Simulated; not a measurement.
**What a change does: single-point calculation on ZnSe**

System: ZnSe (Cm, 8 atoms in the cell).
Method of the first run: DFT PBE, scalar-relativistic, plane waves, PAW, no spin polarisation.

The structure derives from an entry of the Crystallography Open Database. Text and figures count atoms from 1; the logs count them from 0 in places.

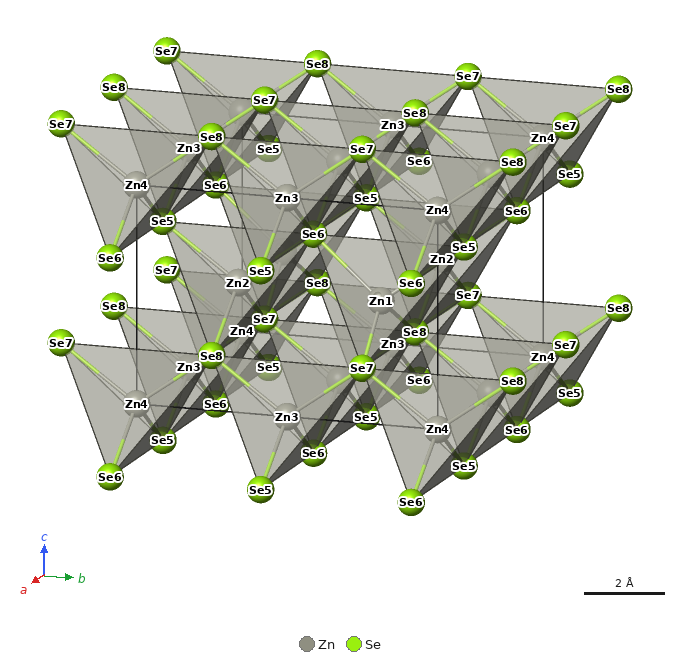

Fig. 1: The input geometry (polyhedral view of the cell 2 times as large as that of the calculation, set on its symmetry axes, seen slightly off an axis; polyhedra are completed across the faces of the cell; atoms are numbered from 1 in the order of the input). An atom can appear more than once, as a periodic image.

## Input file, the first run
```yaml
crystal:
  lattice:
    - [5.6676, 0.0, 0.0]
    - [0.0, -5.6676, 0.0]
    - [0.0, 0.0, -5.6676]
  atoms:
    - { symbol: Zn, position: [0.0748578003, 0.5748578003, 0.5] }
    - { symbol: Zn, position: [0.5, 0.0, 0.5] }
    - { symbol: Zn, position: [0.5, 0.5, 0.0] }
    - { symbol: Zn, position: [0.0, 0.0, 0.0] }
    - { symbol: Se, position: [0.75, 0.75, 0.75] }
    - { symbol: Se, position: [0.25, 0.25, 0.75] }
    - { symbol: Se, position: [0.25, 0.75, 0.25] }
    - { symbol: Se, position: [0.75, 0.25, 0.25] }
basis:
  ecutwfc: 420
kpoints:
  mp_grid: { grid: [6, 6, 6] }
hamiltonian:
  xc: pbe
scf:
  occupations: { method: gaussian, width: 0.05 }
output:
  forces: true
  stress: true
  eigenvalues: true
```

Launched with:
```bash
dft run input.yaml --threads 2 --pin off --max-ram 5120MiB --backend cpu --events-out ev --progress --plain --runs-dir out
```

Hardware: 2 threads of Intel Xeon @ 2.90GHz (Ice Lake), 192 GiB of memory available, shared host.

## Output, shortened to warnings, some set-up lines, iterations and results (the first run)
```
Basis set: ecut = 420 eV, 3575 PW (Γ), exchange–correlation on 80×80×80 points (8 copies of the dense FFT grid, shifted against one another)
Symmetry: 2 space group operations
k-points: 68 of 216 (time reversal used)
Initial density: superposition of atomic densities (neutral atoms: chi_scale 0, normalization atom), corrected by the library's trained network
[...]
SCF iter   1: F=—  HF=-35156.708647 eV  |F-HF|=—  |Δ(HF+E_count)|=         —  Δρ=8.84e-4  dr2=1.79e-3  ethr=1.77e-3  ⟨swp⟩=6.4  Hψ=18767  notcnv=0  defer=33
SCF iter   2: F=—  HF=-35156.708616 eV  |F-HF|=—  |Δ(HF+E_count)|=   3.07e-5  Δρ=5.73e-4  dr2=8.27e-4  ethr=1.60e-6  ⟨swp⟩=2.0  Hψ=8891  notcnv=0  defer=115
SCF iter   3: F=—  HF=-35156.708754 eV  |F-HF|=—  |Δ(HF+E_count)|=   1.37e-4  Δρ=3.45e-4  dr2=1.30e-4  ethr=7.38e-7  ⟨swp⟩=2.0  Hψ=7686  notcnv=0  defer=8
SCF iter   4: F=—  HF=-35156.708662 eV  |F-HF|=—  |Δ(HF+E_count)|=   9.20e-5  Δρ=1.15e-4  dr2=2.94e-5  ethr=1.16e-7  ⟨swp⟩=2.0  Hψ=7686  notcnv=0  defer=8
SCF iter   5: F=—  HF=-35156.708595 eV  |F-HF|=—  |Δ(HF+E_count)|=   6.69e-5  Δρ=8.37e-5  dr2=1.03e-5  ethr=2.63e-8  ⟨swp⟩=2.0  Hψ=8026  notcnv=0  defer=8
SCF iter   6: F=—  HF=-35156.708596 eV  |F-HF|=—  |Δ(HF+E_count)|=   6.44e-7  Δρ=2.57e-5  dr2=2.21e-6  ethr=9.20e-9  ⟨swp⟩=2.0  Hψ=6666  notcnv=0  defer=8
SCF iter   7: F=—  HF=-35156.708598 eV  |F-HF|=—  |Δ(HF+E_count)|=   2.19e-6  Δρ=7.29e-6  dr2=1.73e-7  ethr=1.97e-9  ⟨swp⟩=2.0  Hψ=6666  notcnv=0  defer=8
SCF iter   8: F=—  HF=-35156.708598 eV  |F-HF|=—  |Δ(HF+E_count)|=   2.23e-7  Δρ=8.21e-6  dr2=7.48e-8  ethr=8.93e-11  ⟨swp⟩=8.5  Hψ=18807  notcnv=0
SCF iter   9: F=-35156.708598 eV  HF=-35156.708598 eV  |F-HF|=2.55e-10  |Δ(HF+E_count)|=   3.13e-8  Δρ=1.89e-6  dr2=5.55e-9  ethr=6.68e-11  ⟨swp⟩=4.6  Hψ=16568  notcnv=0
SCF 1 converged in 9 iterations: F = -35156.708598 eV  dr2 = 5.55e-9
SCF converged after 9 iterations
Free energy (F): -35156.708598 eV
Harris-Foulkes:  -35156.708598 eV  (|F-HF|=2.55e-10)
Internal energy: -35156.708598 eV  (E = F + TS)
E sigma→0 (E₀):  -35156.708598 eV
Fermi energy:    7.442426 eV
--- Per-component energies (eV) ---
  E_band       = -1533.989695
  E_kinetic    = 1002.885890
  E_local      = -17698.927030  (includes V_loc(G=0)·N_el)
  E_nonlocal   = 72.170178
  E_hartree    = 8200.527377
  E_xc         = -967.359085
  E_vxc        = -602.836660  (∫ρ·V_xc dr)
  E_paw        = -14955.120493  (= ΣΔE_a)
  E_vpaw       = -708.336396  (= ΣTr[D̂ρ^β])
  E_aug_tail   = -0.003627  (compensation charges beyond the density's cutoff)
  E_ewald      = -10810.881809
  E_smearing   = -0.000000  (= −TS)
  E_closure    = 0.000000  (closes the sum)
  Σ components = -35156.708598   (vs F -35156.708598, Δ=0.00e0)
--- Forces (eV/Å), atoms counted from 1 ---
  atom   1  Zn    -3.94165861     3.94165861    -4.53293512
  atom   2  Zn     0.42499766    -0.42499766     0.04538338
  atom   3  Zn     0.39878118     0.54925058    -0.01666143
  atom   4  Zn    -0.54925058    -0.39878118    -0.01666143
  atom   5  Se     0.30339049     0.10968184     0.19213498
  atom   6  Se    -0.10968184    -0.30339049     0.19213498
  atom   7  Se     3.15007264    -3.15007264     4.42771505
  atom   8  Se     0.32334444    -0.32334444    -0.29112171
  max |Σ_I F_I| component: 1.13e-5 eV/Å
--- Stress (GPa, compression-positive) ---
        4.028105      -2.828192       3.557051
       -2.828192       4.028105      -3.557051
        3.557051      -3.557051       7.162734
  P = ⅓ Tr σ = 5.0730 GPa (50.730 kbar)
```

The second run used a changed input.

## The two runs side by side

```csv
quantity,the first run,the second run
outcome,converged,converged
free energy per atom (eV),−4394.5886,−4394.7578
gap on the mesh (eV),1.01,1.25
pressure (GPa),5.07,2.21
largest force (eV/Å),7.185,0.773
SCF iterations,9,8
irreducible k-points,68,68
plane waves at Γ,3575,3575
wall time (shared host),45 s,33 s
```

What was changed in the input?

The change (lines with − go, lines with + come):
```diff
-    - { symbol: Zn, position: [0.0748578003, 0.5748578003, 0.5] }
+    - { symbol: Zn, position: [0.0149715601, 0.5149715601, 0.5] }
```

With the same functional and potentials, the second run lies 169.3 meV per atom lower. The gap on the mesh goes from 1.01 to 1.25 eV. The pressure goes from 5.07 to 2.21 GPa. The largest force goes from 7.185 to 0.773 eV/Å. The SCF takes 8 iterations against 9.

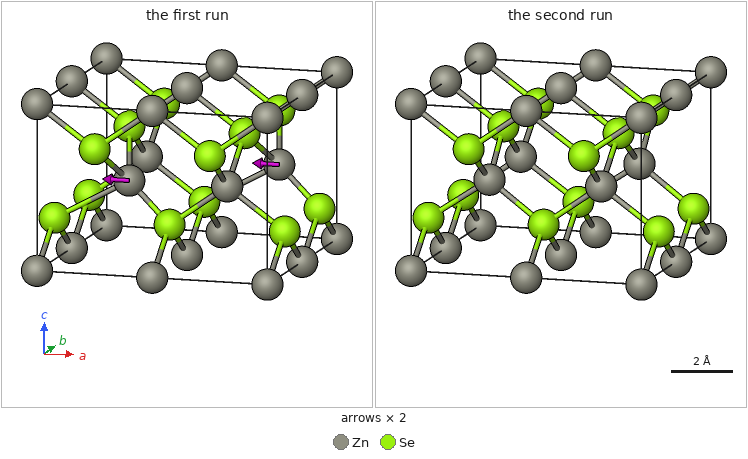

Fig. 2: The two input geometries at one scale (ball-and-stick view of the cell 2 times as large as that of the calculation, set on its symmetry axes, seen slightly off an axis). The pink arrows on the first give the shifts of the atoms relative to the cell, magnified 2 times. The largest move is that of a Zn atom, 0.48 Å. Se stays in place. The cell doesn't change. Among the contacts that change: Se–Zn 2.964 → 2.553 Å, Se–Zn 1.995 → 2.357 Å, Se–Zn 2.526 → 2.457 Å.

## Output, shortened to warnings, some set-up lines, iterations and results (the second run)
```
Basis set: ecut = 420 eV, 3575 PW (Γ), exchange–correlation on 80×80×80 points (8 copies of the dense FFT grid, shifted against one another)
Symmetry: 2 space group operations
k-points: 68 of 216 (time reversal used)
Initial density: superposition of atomic densities (neutral atoms: chi_scale 0, normalization atom), corrected by the library's trained network
[...]
SCF iter   1: F=—  HF=-35158.063159 eV  |F-HF|=—  |Δ(HF+E_count)|=         —  Δρ=7.88e-4  dr2=1.58e-3  ethr=1.77e-3  ⟨swp⟩=6.5  Hψ=18469  notcnv=0  defer=30
SCF iter   2: F=—  HF=-35158.062873 eV  |F-HF|=—  |Δ(HF+E_count)|=   2.86e-4  Δρ=5.25e-4  dr2=7.70e-4  ethr=1.41e-6  ⟨swp⟩=2.0  Hψ=9165  notcnv=0  defer=83
SCF iter   3: F=—  HF=-35158.063029 eV  |F-HF|=—  |Δ(HF+E_count)|=   1.56e-4  Δρ=3.81e-4  dr2=1.57e-4  ethr=6.88e-7  ⟨swp⟩=2.0  Hψ=8018  notcnv=0  defer=13
SCF iter   4: F=—  HF=-35158.062828 eV  |F-HF|=—  |Δ(HF+E_count)|=   2.01e-4  Δρ=1.23e-4  dr2=2.80e-5  ethr=1.40e-7  ⟨swp⟩=2.0  Hψ=8018  notcnv=0  defer=13
SCF iter   5: F=—  HF=-35158.062751 eV  |F-HF|=—  |Δ(HF+E_count)|=   7.72e-5  Δρ=8.65e-5  dr2=1.00e-5  ethr=2.50e-8  ⟨swp⟩=2.0  Hψ=8018  notcnv=0  defer=13
SCF iter   6: F=—  HF=-35158.062750 eV  |F-HF|=—  |Δ(HF+E_count)|=   1.35e-6  Δρ=2.37e-5  dr2=1.80e-6  ethr=8.97e-9  ⟨swp⟩=2.0  Hψ=6390  notcnv=0  defer=13
SCF iter   7: F=—  HF=-35158.062752 eV  |F-HF|=—  |Δ(HF+E_count)|=   2.69e-6  Δρ=7.67e-6  dr2=1.41e-7  ethr=1.61e-9  ⟨swp⟩=2.8  Hψ=7968  notcnv=0  defer=13
SCF iter   8: F=-35158.062752 eV  HF=-35158.062752 eV  |F-HF|=1.37e-9  |Δ(HF+E_count)|=   1.45e-7  Δρ=1.11e-6  dr2=1.65e-9  ethr=8.93e-11  ⟨swp⟩=8.0  Hψ=18703  notcnv=0
SCF 1 converged in 8 iterations: F = -35158.062752 eV  dr2 = 1.65e-9
SCF converged after 8 iterations
Free energy (F): -35158.062752 eV
Harris-Foulkes:  -35158.062752 eV  (|F-HF|=1.37e-9)
Internal energy: -35158.062752 eV  (E = F + TS)
E sigma→0 (E₀):  -35158.062752 eV
Fermi energy:    7.438450 eV
--- Per-component energies (eV) ---
  E_band       = -1526.139117
  E_kinetic    = 1000.648432
  E_local      = -17568.912521  (includes V_loc(G=0)·N_el)
  E_nonlocal   = 73.311458
  E_hartree    = 8141.106274
  E_xc         = -966.125450
  E_vxc        = -601.310170  (∫ρ·V_xc dr)
  E_paw        = -14957.181141  (= ΣΔE_a)
  E_vpaw       = -712.084430  (= ΣTr[D̂ρ^β])
  E_aug_tail   = -0.003608  (compensation charges beyond the density's cutoff)
  E_ewald      = -10880.906197
  E_smearing   = -0.000000  (= −TS)
  E_closure    = 0.000000  (closes the sum)
  Σ components = -35158.062752   (vs F -35158.062752, Δ=0.00e0)
--- Forces (eV/Å), atoms counted from 1 ---
  atom   1  Zn    -0.53672626     0.53672626    -0.14848281
  atom   2  Zn     0.08241667    -0.08241667     0.00263949
  atom   3  Zn     0.08220895     0.11452421    -0.00104317
  atom   4  Zn    -0.11452421    -0.08220895    -0.00104317
  atom   5  Se     0.01797402     0.00210734     0.00968777
  atom   6  Se    -0.00210734    -0.01797402     0.00968777
  atom   7  Se     0.28814825    -0.28814825     0.29650141
  atom   8  Se     0.18260993    -0.18260993    -0.16794654
  max |Σ_I F_I| component: 7.43e-7 eV/Å
--- Stress (GPa, compression-positive) ---
        2.185149      -0.128303       0.437336
       -0.128303       2.185149      -0.437336
        0.437336      -0.437336       2.255209
  P = ⅓ Tr σ = 2.2085 GPa (22.085 kbar)
```
